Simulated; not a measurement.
System: a slab cut from Sn₂Ir (slab content Sn₆Ir₃), space group Fm-3m (No. 225).

Structure:
```xyz
3
Lattice="0.0000 3.2180 3.2180 3.2180 0.0000 3.2180 3.2180 3.2180 0.0000" Properties=species:S:1:pos:R:3 pbc="T T T"
Sn    1.6090    1.6090    1.6090
Sn    4.8270    4.8270    4.8270
Ir    0.0000    0.0000    0.0000
```

Input of one of the runs behind the figure:
```
crystal:
  lattice:
    - [4.5509823377, 0.0, 0.0]
    - [-2.2754911689, 3.9412663166, 0.0]
    - [0.0, 0.0, 24.2896537965]
  atoms:
    - { symbol: Sn, position: [0.0, 0.0, 0.3087734417] }
    - { symbol: Ir, position: [0.6666666667, 0.3333333333, 0.3470187533] }
    - { symbol: Sn, position: [0.3333333333, 0.6666666667, 0.385264065] }
    - { symbol: Sn, position: [0.6666666667, 0.3333333333, 0.4617546883] }
    - { symbol: Ir, position: [0.3333333333, 0.6666666667, 0.5] }
    - { symbol: Sn, position: [0.0, 0.0, 0.5382453117] }
    - { symbol: Sn, position: [0.3333333333, 0.6666666667, 0.614735935] }
    - { symbol: Ir, position: [0.0, 0.0, 0.6529812467] }
    - { symbol: Sn, position: [0.6666666667, 0.3333333333, 0.6912265583] }
basis:
  ecutwfc: 420
kpoints:
  mp_grid: { grid: [9, 9, 1] }
hamiltonian:
  xc: pbe
scf:
  occupations: { method: gaussian, width: 0.1 }
output:
  forces: true
  eigenvalues: true
relax:
  adjacent_minimum: "off"
  f_tol: 0.02
  max_steps: 60
efield:
  axis: 3
  dipole_correction: true
  ramp_width: 0.04
```

Launched with:
```bash
dft run input.yaml --threads 4 --pin off --max-ram 10240MiB --backend cpu --events-out ev --progress --plain --runs-dir out
```

Calculation: spacing and rumpling of the atomic planes of a slab cut from the relaxed bulk cell along the Miller plane (conventional indices), bottom to top, after all atoms relax, plane waves with PAW datasets, Γ-centred k mesh. Level: PBE, no spin polarisation.

```json
{"setting": "space group in which the indices count", "value": "225"}
{"setting": "Miller index h", "value": "1"}
{"setting": "Miller index k", "value": "1"}
{"setting": "Miller index l", "value": "1"}
{"setting": "top plane", "value": "Sn"}
{"setting": "bottom plane", "value": "Sn"}
{"setting": "planes", "value": "9"}
{"setting": "surface cell", "value": "(1, 1)"}
{"setting": "slab thickness as cut", "value": "9.29 Å"}
{"setting": "vacuum", "value": "15 Å"}
{"setting": "surface area", "value": "17.94 Å²"}
{"setting": "surface a", "value": "4.551 Å"}
{"setting": "surface b", "value": "4.551 Å"}
{"setting": "surface angle", "value": "120 °"}
{"setting": "slab atoms", "value": "9"}
{"setting": "wave cutoff", "value": "420 eV"}
{"setting": "k mesh", "value": "9×9×1"}
{"setting": "occupations", "value": "Gaussian"}
{"setting": "smearing width", "value": "0.1 eV"}
{"setting": "boundary", "value": "dipole corrected"}
```

What does the calculation give for the spacing change of each pair of planes? The cases: 1–2; 2–3; 3–4; 4–5; 5–6; 6–7; 7–8; 8–9.

The least value, −0.052 Å, is that of 2–3 and 7–8, and the largest, 0.031 Å, that of 1–2 and 8–9.

```tsv
pair of planes	spacing change (Å)	spacing to next (Å)	content of the two planes
1–2	0.031	0.960	Sn and Ir
2–3	-0.052	0.877	Ir and Sn
3–4	0.003	1.861	Sn and Sn
4–5	0.017	0.946	Sn and Ir
5–6	0.017	0.946	Ir and Sn
6–7	0.003	1.861	Sn and Sn
7–8	-0.052	0.877	Sn and Ir
8–9	0.031	0.960	Ir and Sn
```

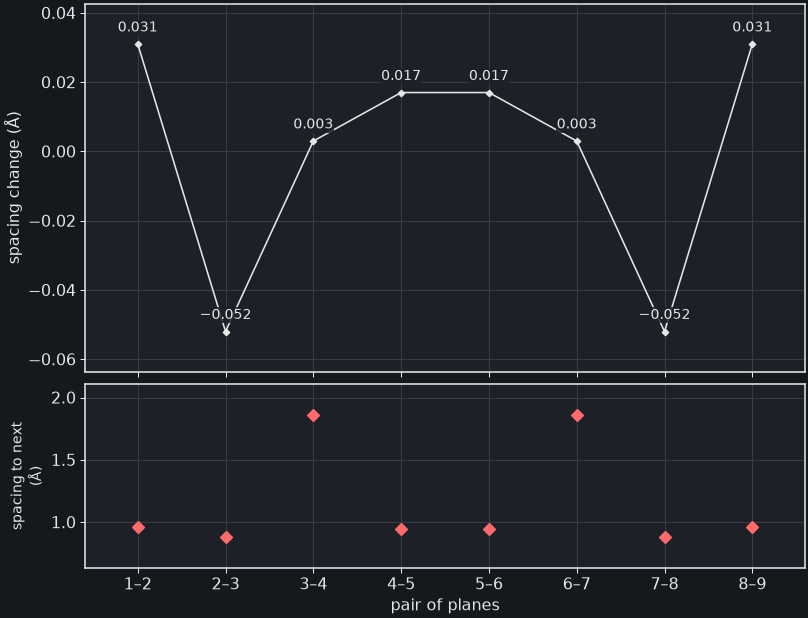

Limits of the calculation: no spin-orbit coupling, which matters for these elements; xc potential rough in thin density.

Wall-clock times: PBE single point (2 runs, 3 to 9 atoms), 0.92 to 15 s each; PBE cell relaxation (3 atoms), 8.2 s; PBE relaxation (9 atoms), 48 s. They ran on 4 threads of Arm Neoverse V2. This isn't a like-for-like benchmark. The hosts were shared, so the times are rough. The program was a development build.
